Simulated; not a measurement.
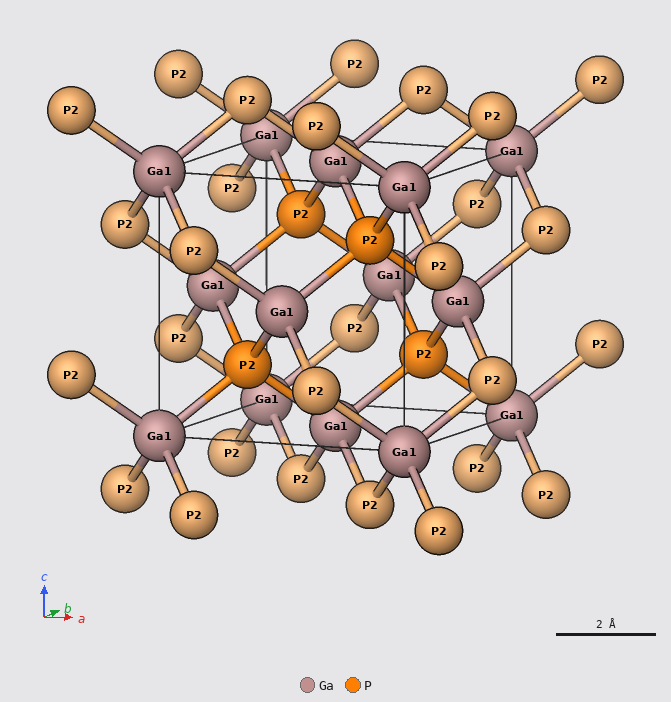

The starting structure (ball-and-stick view of the cell 4 times as large as that of the calculation, set on its symmetry axes, seen slightly off an axis; neighbours outside the cell are drawn fainter; atoms are numbered from 1 in the order of the input). Near neighbours in the crystal (not all of them lie inside the picture): Ga has 4 P at 2.36 Å; P has 4 Ga at 2.36 Å.

Geometry relaxation, with input and output: GaP

- system: GaP (F-43m, 2 atoms in the cell)
- method: DFT, PBE, plane waves, PAW, no spin polarisation

The structure derives from a Materials Project entry. Figures and captions count atoms from 1; the log counts them from 0 in places.

Output:
```
Warning: relax: with tetrahedron occupations the Hellmann–Feynman forces and the energy need not agree along the walk (scf.occupations.method in the input reference, under Limitations); prefer a smearing scheme for the relaxation and re-run the relaxed geometry with tetrahedron occupations for the final energies/DOS
the start keeps a symmetry that the run doesn't impose, so 2 atoms are moved at random by 1.00e-2 Å, to let the relaxation leave a saddle point. relax.escape_saddle: false keeps them in place
Engine: dft, x86_64-unknown-linux-gnu
Pseudopotentials: kind: paw
Pseudopotential: Ga, paw, valence charge 13, recommended cutoff 420 eV (normal), Ga.paw
Pseudopotential: P, paw, valence charge 5, recommended cutoff 420 eV (normal), P.paw
Functional definition: PBE
  parameter kappa = 0.804
  parameter beta = 0.06672455060314922
  exchange = pbe_x(kappa = kappa, mu = beta*pi^2/3)
  correlation = pbe_c(beta = beta)
Crystal: 2 atoms, lattice volume = 40.506 Å³
Basis set: ecut = 420 eV, 749 PW (Γ), exchange–correlation on 54×54×54 points (8 copies of the dense FFT grid, shifted against one another)
Bands: 13, of which v1, the nominal top of the filled ones, is band 9 counted from 1 (8 counted from 0)
Symmetry: 1 space group operations
k-points: 260 of 512 (time reversal used)
Non-local potential: Ga, projectors of the file, l = 0: 2, l = 1: 2, l = 2: 3, l = 3: 1
Non-local potential: P, projectors of the file, l = 0: 2, l = 1: 2, l = 2: 2
PAW form: soft (Blöchl's): semilocal exchange-correlation on the pseudo side does not see the compensation charge
PAW one-centre angular grid: Ga, 590 points (default); XC on 64 Gauss nodes
PAW one-centre angular grid: P, 110 points (default); XC on 64 Gauss nodes
Initial density: superposition of atomic densities (neutral atoms: chi_scale 0, normalization atom), corrected by the library's trained network
Initial wavefunctions: pseudopotential atomic-orbital guess
Functional: x = pbe(κ = 0.804, μ = 0.2195149727645171), c = pbe(β = 0.06672455060314922)
SCF iter   1: F=—  HF=-4539.547347 eV  |F-HF|=—  |Δ(HF+E_count)|=         —  Δρ=1.56e-3  dr2=1.33e-3  ethr=1.77e-3  ⟨swp⟩=6.8  Hψ=23138  notcnv=0
preconditioner: resta → Resta (q_TF=auto, 2.383 Å⁻¹)  ε∞=3.5, the Penn estimate 3.5469608496623257  [insulator: Δε(μ)=1.571 eV  Ē_g=15.510 eV  ℏωp=24.8 eV]
SCF iter   2: F=—  HF=-4539.546390 eV  |F-HF|=—  |Δ(HF+E_count)|=   9.56e-4  Δρ=1.25e-3  dr2=4.85e-4  ethr=7.39e-6  ⟨swp⟩=3.0  Hψ=9623  notcnv=0
SCF iter   3: F=—  HF=-4539.546262 eV  |F-HF|=—  |Δ(HF+E_count)|=   1.28e-4  Δρ=5.18e-4  dr2=1.49e-4  ethr=2.70e-6  ⟨swp⟩=2.2  Hψ=6813  notcnv=0
SCF iter   4: F=—  HF=-4539.546310 eV  |F-HF|=—  |Δ(HF+E_count)|=   4.86e-5  Δρ=2.02e-4  dr2=1.51e-5  ethr=8.28e-7  ⟨swp⟩=2.8  Hψ=6144  notcnv=0
SCF iter   5: F=—  HF=-4539.546319 eV  |F-HF|=—  |Δ(HF+E_count)|=   8.63e-6  Δρ=9.60e-5  dr2=2.48e-6  ethr=8.40e-8  ⟨swp⟩=2.9  Hψ=7378  notcnv=0
SCF iter   6: F=—  HF=-4539.546322 eV  |F-HF|=—  |Δ(HF+E_count)|=   2.91e-6  Δρ=2.72e-5  dr2=1.43e-7  ethr=1.38e-8  ⟨swp⟩=4.0  Hψ=7596  notcnv=0
SCF iter   7: F=-4539.546322 eV  HF=-4539.546322 eV  |F-HF|=2.08e-10  |Δ(HF+E_count)|=  9.82e-10  Δρ=1.23e-6  dr2=4.77e-10  ethr=5.56e-10  ⟨swp⟩=4.9  Hψ=11809  notcnv=0
SCF 1 converged in 7 iterations: F = -4539.546322 eV  dr2 = 4.77e-10
  greatest PAW one-centre occupation: 0.994 electrons in one spin orbital (limit 2), on the Ga atom at site 0 (counted from 0), in its partial waves of l = 2
relax step   1: F+E_penalty+E_count = -4539.54632186 eV  Δ(F+E_penalty+E_count) = +0.000e0 eV  max|allowed force component| = 1.874e-1 eV/Å  Δτ_max = 0.0000 Å  P = +2.465 GPa  Ω = 40.506 Å³  (7 SCF iters, dr2 threshold 1.00e-7 eV, accepted)
Crystal: 2 atoms, lattice volume = 41.340 Å³
Basis set: ecut = 420 eV, 853 PW (Γ), exchange–correlation on 54×54×54 points (8 copies of the dense FFT grid, shifted against one another)
Initial density: handed on by an earlier stage of this run
Initial wavefunctions: those handed on with the density
iter 1 solved again at ethr=3.77e-6 eV; its pass at ethr=3.10e-3 eV (dr2=6.79e-4 eV) is discarded
SCF iter   1: F=—  HF=-4539.555992 eV  |F-HF|=—  |Δ(HF+E_count)|=         —  Δρ=1.29e-3  dr2=7.25e-4  ethr=3.77e-6  ⟨swp⟩=3.0  Hψ=26214  notcnv=0
preconditioner: resta → Resta (q_TF=auto, 2.375 Å⁻¹)  ε∞=3.5, the Penn estimate 3.5248324441675667  [insulator: Δε(μ)=1.578 eV  Ē_g=15.420 eV  ℏωp=24.5 eV]
SCF iter   2: F=—  HF=-4539.555874 eV  |F-HF|=—  |Δ(HF+E_count)|=   1.18e-4  Δρ=6.91e-4  dr2=2.09e-4  ethr=3.77e-6  ⟨swp⟩=2.0  Hψ=4420  notcnv=0
SCF iter   3: F=—  HF=-4539.555876 eV  |F-HF|=—  |Δ(HF+E_count)|=   1.60e-6  Δρ=1.73e-4  dr2=1.17e-5  ethr=1.16e-6  ⟨swp⟩=3.0  Hψ=6668  notcnv=0
SCF iter   4: F=—  HF=-4539.555879 eV  |F-HF|=—  |Δ(HF+E_count)|=   3.02e-6  Δρ=9.18e-5  dr2=3.44e-6  ethr=6.53e-8  ⟨swp⟩=3.0  Hψ=7691  notcnv=0
SCF iter   5: F=—  HF=-4539.555880 eV  |F-HF|=—  |Δ(HF+E_count)|=   5.22e-7  Δρ=2.83e-5  dr2=3.64e-7  ethr=1.91e-8  ⟨swp⟩=2.2  Hψ=6836  notcnv=0
SCF iter   6: F=-4539.555880 eV  HF=-4539.555880 eV  |F-HF|=2.44e-8  |Δ(HF+E_count)|=   6.73e-7  Δρ=4.99e-6  dr2=9.55e-9  ethr=1.11e-9  ⟨swp⟩=5.0  Hψ=11976  notcnv=0
SCF 2 converged in 6 iterations: F = -4539.555880 eV  dr2 = 9.55e-9
relax step   2: F+E_penalty+E_count = -4539.55588033 eV  Δ(F+E_penalty+E_count) = -9.558e-3 eV  max|allowed force component| = 6.655e-2 eV/Å  Δτ_max = 0.0077 Å  P = +0.742 GPa  Ω = 41.340 Å³  energy of the carried Pulay correction = -2.134e-4 eV  (6 SCF iters, dr2 threshold 2.00e-7 eV, accepted)
Crystal: 2 atoms, lattice volume = 41.703 Å³
Basis set: ecut = 420 eV, 869 PW (Γ), exchange–correlation on 54×54×54 points (8 copies of the dense FFT grid, shifted against one another)
iter 1 solved again at ethr=7.52e-7 eV; its pass at ethr=3.10e-3 eV (dr2=1.35e-4 eV) is discarded
SCF iter   1: F=—  HF=-4539.557103 eV  |F-HF|=—  |Δ(HF+E_count)|=         —  Δρ=5.22e-4  dr2=1.49e-4  ethr=7.52e-7  ⟨swp⟩=3.5  Hψ=26284  notcnv=0
preconditioner: resta → Resta (q_TF=auto, 2.372 Å⁻¹)  ε∞=3.5, the Penn estimate 3.5158169303175013  [insulator: Δε(μ)=1.576 eV  Ē_g=15.380 eV  ℏωp=24.4 eV]
SCF iter   2: F=—  HF=-4539.557074 eV  |F-HF|=—  |Δ(HF+E_count)|=   2.83e-5  Δρ=2.80e-4  dr2=4.17e-5  ethr=7.52e-7  ⟨swp⟩=2.2  Hψ=4584  notcnv=0
SCF iter   3: F=—  HF=-4539.557073 eV  |F-HF|=—  |Δ(HF+E_count)|=   1.33e-6  Δρ=6.37e-5  dr2=1.82e-6  ethr=2.32e-7  ⟨swp⟩=2.8  Hψ=6363  notcnv=0
SCF iter   4: F=—  HF=-4539.557074 eV  |F-HF|=—  |Δ(HF+E_count)|=   1.19e-6  Δρ=3.90e-5  dr2=5.80e-7  ethr=1.01e-8  ⟨swp⟩=3.0  Hψ=7689  notcnv=0
SCF iter   5: F=-4539.557074 eV  HF=-4539.557074 eV  |F-HF|=8.27e-8  |Δ(HF+E_count)|=   8.66e-8  Δρ=1.07e-5  dr2=5.43e-8  ethr=1.11e-9  ⟨swp⟩=5.0  Hψ=13409  notcnv=0
SCF 3 converged in 5 iterations: F = -4539.557074 eV  dr2 = 5.43e-8
relax step   3: F+E_penalty+E_count = -4539.55707428 eV  Δ(F+E_penalty+E_count) = -1.194e-3 eV  max|allowed force component| = 5.062e-3 eV/Å  Δτ_max = 0.0020 Å  P = +0.049 GPa  Ω = 41.703 Å³  energy of the carried Pulay correction = -3.049e-4 eV  (5 SCF iters, dr2 threshold 2.00e-7 eV, accepted)
Crystal: 2 atoms, lattice volume = 41.729 Å³
iter 1 solved again at ethr=5.16e-9 eV; its pass at ethr=3.10e-3 eV (dr2=9.29e-7 eV) is discarded
SCF iter   1: F=—  HF=-4539.557074 eV  |F-HF|=—  |Δ(HF+E_count)|=         —  Δρ=4.01e-5  dr2=1.01e-6  ethr=5.16e-9  ⟨swp⟩=4.0  Hψ=26131  notcnv=0
preconditioner: resta → Resta (q_TF=auto, 2.372 Å⁻¹)  ε∞=3.5, the Penn estimate 3.515448187565599  [insulator: Δε(μ)=1.579 eV  Ē_g=15.377 eV  ℏωp=24.4 eV]
SCF iter   2: F=—  HF=-4539.557074 eV  |F-HF|=—  |Δ(HF+E_count)|=   2.50e-7  Δρ=2.18e-5  dr2=3.03e-7  ethr=5.16e-9  ⟨swp⟩=3.0  Hψ=5438  notcnv=0
SCF iter   3: F=—  HF=-4539.557074 eV  |F-HF|=—  |Δ(HF+E_count)|=   1.11e-7  Δρ=8.71e-6  dr2=3.02e-8  ethr=1.68e-9  ⟨swp⟩=3.0  Hψ=6763  notcnv=0
SCF iter   4: F=-4539.557074 eV  HF=-4539.557074 eV  |F-HF|=2.38e-9  |Δ(HF+E_count)|=   9.86e-9  Δρ=3.47e-6  dr2=6.38e-9  ethr=9.78e-11  ⟨swp⟩=5.0  Hψ=13233  notcnv=0
SCF 4 converged in 4 iterations: F = -4539.557074 eV  dr2 = 6.38e-9
relax step   4: F+E_penalty+E_count = -4539.55707424 eV  Δ(F+E_penalty+E_count) = +4.074e-8 eV  max|allowed force component| = 2.228e-5 eV/Å  Δτ_max = 0.0002 Å  P = +0.001 GPa  Ω = 41.729 Å³  energy of the carried Pulay correction = -3.114e-4 eV  (4 SCF iters, dr2 threshold 1.76e-8 eV, accepted)
Initial wavefunctions: pseudopotential atomic-orbital guess (no wavefunctions were taken with the density)
iter 1 solved again at ethr=1.14e-6 eV; its pass at ethr=3.10e-3 eV (dr2=2.05e-4 eV) is discarded
SCF iter   1: F=—  HF=-4539.556289 eV  |F-HF|=—  |Δ(HF+E_count)|=         —  Δρ=3.43e-4  dr2=1.17e-6  ethr=1.14e-6  ⟨swp⟩=3.0  Hψ=31840  notcnv=0
preconditioner: resta → Resta (q_TF=auto, 2.372 Å⁻¹)  ε∞=3.5, the Penn estimate 3.515356525053205  [insulator: Δε(μ)=1.579 eV  Ē_g=15.377 eV  ℏωp=24.4 eV]
SCF iter   2: F=—  HF=-4539.557119 eV  |F-HF|=—  |Δ(HF+E_count)|=   8.30e-4  Δρ=1.75e-4  dr2=4.14e-7  ethr=6.49e-9  ⟨swp⟩=3.1  Hψ=7807  notcnv=0
SCF iter   3: F=—  HF=-4539.557382 eV  |F-HF|=—  |Δ(HF+E_count)|=   2.63e-4  Δρ=3.65e-5  dr2=2.57e-8  ethr=2.30e-9  ⟨swp⟩=3.0  Hψ=7592  notcnv=0
SCF iter   4: F=—  HF=-4539.557393 eV  |F-HF|=—  |Δ(HF+E_count)|=   1.16e-5  Δρ=2.57e-6  dr2=2.47e-9  ethr=1.43e-10  ⟨swp⟩=2.8  Hψ=7356  notcnv=0
SCF iter   5: F=—  HF=-4539.557393 eV  |F-HF|=—  |Δ(HF+E_count)|=   5.71e-9  Δρ=1.04e-6  dr2=6.73e-10  ethr=1.37e-11  ⟨swp⟩=3.9  Hψ=7393  notcnv=0
SCF iter   6: F=—  HF=-4539.557393 eV  |F-HF|=—  |Δ(HF+E_count)|=  7.15e-10  Δρ=5.97e-7  dr2=1.42e-10  ethr=3.74e-12  ⟨swp⟩=2.9  Hψ=5891  notcnv=0
SCF iter   7: F=-4539.557393 eV  HF=-4539.557393 eV  |F-HF|=3.64e-12  |Δ(HF+E_count)|=   1.84e-9  Δρ=8.05e-8  dr2=3.59e-12  ethr=1.00e-12  ⟨swp⟩=5.0  Hψ=18132  notcnv=0
SCF 5 converged in 7 iterations: F = -4539.557393 eV  dr2 = 3.59e-12
relax step   5: F+E_penalty+E_count = -4539.55739322 eV  Δ(F+E_penalty+E_count) = -3.190e-4 eV  max|allowed force component| = 2.916e-5 eV/Å  Δτ_max = 0.0000 Å  P = +0.004 GPa  Ω = 41.729 Å³  stress off target by 5.09e-3 GPa  SCF on the basis re-selected at this cell (its energy is not comparable with the rows above)  (7 SCF iters)
```

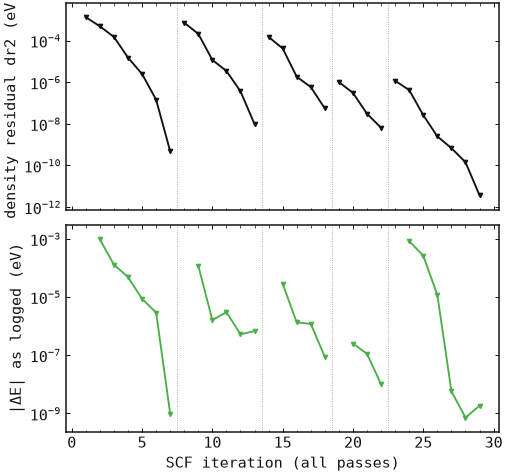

Convergence of the self-consistent field: density residual dr2 and size of the energy change against the SCF iteration. The dotted lines part the SCF passes of the relaxation: geometry steps, rejected trials and re-solves on a re-selected basis. The 5 passes take 4 to 7 iterations each, 29 in all.

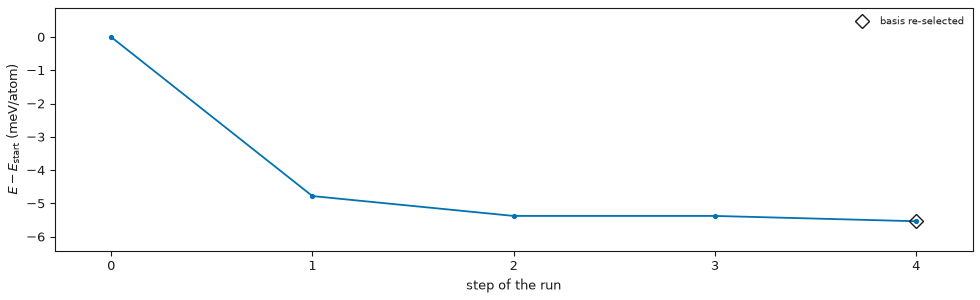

Progress of the relaxation, step by step (the first geometry is step 0 here and step 1 in the log).

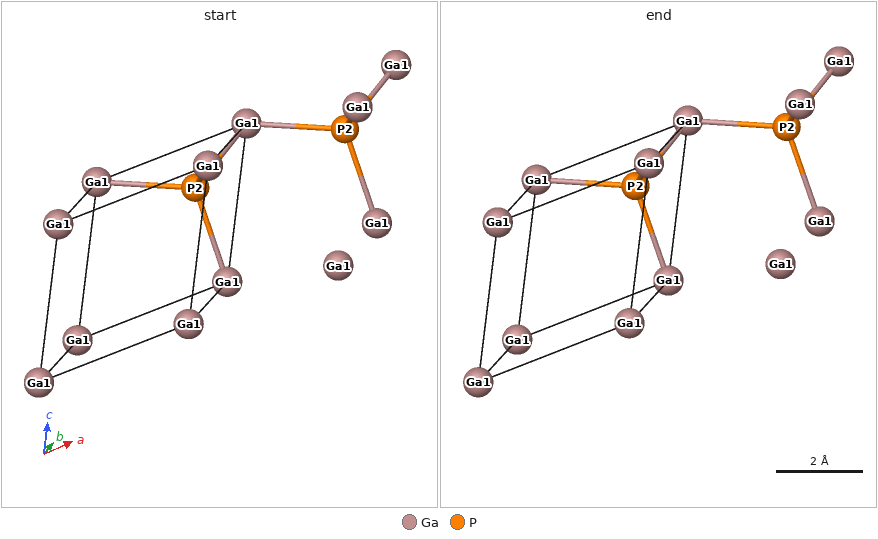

Before (left) and after (right) the relaxation, at one scale (ball-and-stick view of the cell of the calculation, repeated 2 × 1 × 1, seen slightly off an axis). The largest moves relative to the cell, 0.010 Å, are those of Ga1 and P2. By element the largest moves are Ga 0.010 Å, P 0.010 Å. The drawn cell changes as follows: a = b = c 3.855 → 3.893 Å (+1.0 %); the volume changes by +3.0 %. Among the contacts that change: Ga1–P2 2.346 → 2.384 Å. The space group (tolerance 0.01 Å) goes from Cm (No. 8) to F-43m (No. 216). Over 3 geometry steps the energy falls by 5.4 meV per atom. The largest force component goes from 0.19 to under 0.0001 eV/Å. The pressure goes from 2.46 to 0.00 GPa. A last SCF at the same geometry on a re-selected plane-wave basis shifts the energy by −0.2 meV per atom. (Atoms are counted from 1 in the order of the input.)

```
basis re-selected at this cell: Δ(F+E_penalty+E_count) = -3.190e-4 eV, ΔP = +0.003 GPa vs the last step (what re-selecting the basis moved, of the pressure what is left beyond the Pulay correction that the steps carried, after the strain that the cell walked since its last selection, with what the two solves' SCF thresholds leave and, on support functions, any second-order correction that the steps lacked; it is no measure of the basis error at this ecutwfc). This SCF's stress stands 5.09e-3 GPa from its target on what of the cell is left free (relax.cell.stress_tol is 5.00e-2 GPa) and its largest allowed force component is 2.92e-5 eV/Å (relax.f_tol is 5.00e-3 eV/Å): within both
WARN: the relaxation ended near the 24 symmetry operations of its rattled start. A stable structure does so, and so can a saddle point along a move or strain that wasn't checked. `relax.random_displacement` or `relax.escape_saddle: true` tries the moves, and a distorted `crystal.lattice` a strain
SCF converged after 7 iterations
Free energy (F): -4539.557393 eV
Harris-Foulkes:  -4539.557393 eV  (|F-HF|=3.64e-12)
Internal energy: -4539.557393 eV  (E = F + TS)
E sigma→0 (E₀):  -4539.557393 eV
Fermi energy:    6.707785 eV
--- Per-component energies (eV) ---
  E_band       = -63.763773
  E_kinetic    = 185.376559
  E_local      = -2220.757145  (includes V_loc(G=0)·N_el)
  E_nonlocal   = 458.828601
  E_hartree    = 1025.278267
  E_xc         = -130.305077
  E_vxc        = -118.401981  (∫ρ·V_xc dr)
  E_paw        = -2558.558253  (= ΣΔE_a)
  E_vpaw       = -419.366283  (= ΣTr[D̂ρ^β])
  E_aug_tail   = -0.000085  (compensation charges beyond the density's cutoff)
  E_ewald      = -1299.420261
  E_smearing   = -0.000000  (= −TS)
  E_closure    = 0.000000  (closes the sum)
  Σ components = -4539.557393   (vs F -4539.557393, Δ=0.00e0)
--- Forces (eV/Å), atoms counted from 1 ---
  atom   1  Ga     0.00001689     0.00002916     0.00001257
  atom   2  P     -0.00001688    -0.00002917    -0.00001257
  max |Σ_I F_I| component: 3.13e-9 eV/Å
--- Stress (GPa, compression-positive) ---
        0.003905       0.000305       0.000767
        0.000305       0.004627       0.000286
        0.000767       0.000286       0.003987
  P = ⅓ Tr σ = 0.0042 GPa (0.042 kbar)
--- Band table (eV; the first three rows and the last of 260) ---
  k-point 0: bands = ["-7.7761", "-7.7761", "-7.7761", "-7.6855", "-7.6855", "-5.5599", "6.7077", "6.7078", "6.7078", "8.2865", "10.5997", "10.5997", "10.5998"]
  k-point 1: bands = ["-7.7880", "-7.7718", "-7.7718", "-7.6855", "-7.6855", "-5.3655", "5.0830", "6.4891", "6.4891", "8.9907", "10.9355", "10.9356", "11.1104"]
  k-point 2: bands = ["-7.8147", "-7.7627", "-7.7627", "-7.6843", "-7.6843", "-4.8152", "2.8981", "6.0737", "6.0738", "8.7591", "11.4314", "11.4314", "12.9006"]
  k-point 259: bands = ["-7.8488", "-7.7535", "-7.7535", "-7.6787", "-7.6787", "-3.5915", "0.2451", "5.6334", "5.6335", "8.2898", "11.4289", "11.4290", "14.9277"]
--- Relaxed structure (4 steps of the walk, 4 accepted, 1 SCFs on fresh bases) ---
  F+E_penalty+E_count = -4539.55739322 eV   max|allowed force component| = 2.916e-5 eV/Å   (the final SCF, on the basis selected at the relaxed cell)
  cell:  # Å, volume = 41.7294 Å³
    - [-2.0482113185005386e-5, 2.7529635486659076, 2.752987805710238]
    - [2.7529813452266376, -1.0907534536285314e-5, 2.7529782311315896]
    - [2.752990260443671, 2.7529628893042926, -1.9822751569801386e-5]
  atoms:
    - { symbol: Ga, position: [-0.0001321599823938223, 0.0005401197252605284, -3.212225982632123e-5] }
    - { symbol: P, position: [0.7498668747500252, 0.7505404824675044, 0.7499672040572882] }
```

Trajectory as extended XYZ (Å, eV, eV/Å), 5 frames, from step=1 to step=5:
```
2
Lattice="0.0000 2.7258 2.7258 2.7258 0.0000 2.7258 2.7258 2.7258 0.0000" Properties=species:S:1:pos:R:3:forces:R:3 step=1 energy=-4539.54632 pressure_GPa=2.46
Ga    0.0009   -0.0097   -0.0021    0.0132   0.1874   0.0645
P     4.0906    4.0976    4.0930   -0.0132  -0.1874  -0.0645
2
Lattice="-0.0072 2.7439 2.7441 2.7392 -0.0022 2.7391 2.7426 2.7424 -0.0057" Properties=species:S:1:pos:R:3:forces:R:3 step=2 energy=-4539.55588 pressure_GPa=0.74
Ga    0.0013   -0.0025    0.0004    0.0044   0.0666   0.0229
P     4.1075    4.1146    4.1099   -0.0044  -0.0665  -0.0229
2
Lattice="-0.0005 2.7522 2.7524 2.7521 -0.0002 2.7521 2.7523 2.7521 -0.0005" Properties=species:S:1:pos:R:3:forces:R:3 step=3 energy=-4539.55707 pressure_GPa=0.05
Ga    0.0014   -0.0006    0.0011    0.0003   0.0051   0.0017
P     4.1293    4.1278    4.1291   -0.0003  -0.0051  -0.0017
2
Lattice="-0.0000 2.7530 2.7530 2.7530 -0.0000 2.7530 2.7530 2.7530 -0.0000" Properties=species:S:1:pos:R:3:forces:R:3 step=4 energy=-4539.55707 pressure_GPa=0.00
Ga    0.0014   -0.0005    0.0011    0.0000   0.0000   0.0000
P     4.1309    4.1290    4.1306    0.0000   0.0000   0.0000
2
Lattice="-0.0000 2.7530 2.7530 2.7530 -0.0000 2.7530 2.7530 2.7530 -0.0000" Properties=species:S:1:pos:R:3:forces:R:3 step=5 energy=-4539.55739 pressure_GPa=0.00
Ga    0.0014   -0.0005    0.0011    0.0000   0.0000   0.0000
P     4.1309    4.1290    4.1306    0.0000   0.0000   0.0000
```

This output came from the following input.

The input:
```yaml
crystal:
  lattice:
    - [0.0, 2.72581249, 2.72581249]
    - [2.72581249, 0.0, 2.72581249]
    - [2.72581249, 2.72581249, 0.0]
  atoms:
    - { symbol: Ga, position: [0.0, 0.0, 0.0] }
    - { symbol: P, position: [0.75, 0.75, 0.75] }
  symmetry: { detect: false }
basis:
  ecutwfc: 420
kpoints:
  mp_grid: { grid: [8, 8, 8] }
hamiltonian:
  xc: pbe
scf:
  occupations: { method: tetrahedron_uncorrected }
  mixing: { preconditioner: resta }
output:
  forces: true
  eigenvalues: true
  stress: true
relax:
  adjacent_minimum: "off"
  f_tol: 0.005
  max_steps: 80
  cell: { stress_tol: 0.05 }
```

Run as:
```bash
dft run input.yaml --threads 4 --pin off --max-ram 8192MiB --backend cpu --events-out ev --progress --plain --runs-dir out
```

Summary:

| quantity | value |
| --- | --- |
| outcome | converged |
| space group (tolerance 0.01 Å) | F-43m (216) |
| electrons treated | 18 |
| free energy | −4539.5574 eV |
| Fermi energy | 6.708 eV |
| gap on the k-point mesh | 1.58 eV |
| pressure | 0.00 GPa |
| final volume | 41.73 Å³ |
| largest force (length of the vector) at the end | under 0.001 eV/Å |
| final cell | a = 3.893 Å, b = 3.893 Å, c = 3.893 Å, α = 60.00°, β = 60.00°, γ = 60.00° |
| hardware | 4 threads of Intel Xeon @ 2.50GHz (Skylake/Cascade Lake), 192 GiB of memory available, shared host |
| wall time | 21 s (CPU time 78 s) |
| peak memory | 0.55 GiB |

Settings noted for this run: scf.occupations.width removed; scf.occupations.method set to tetrahedron_uncorrected (from gaussian); scf.mixing.preconditioner set to resta; crystal.symmetry set to {"detect": false}.
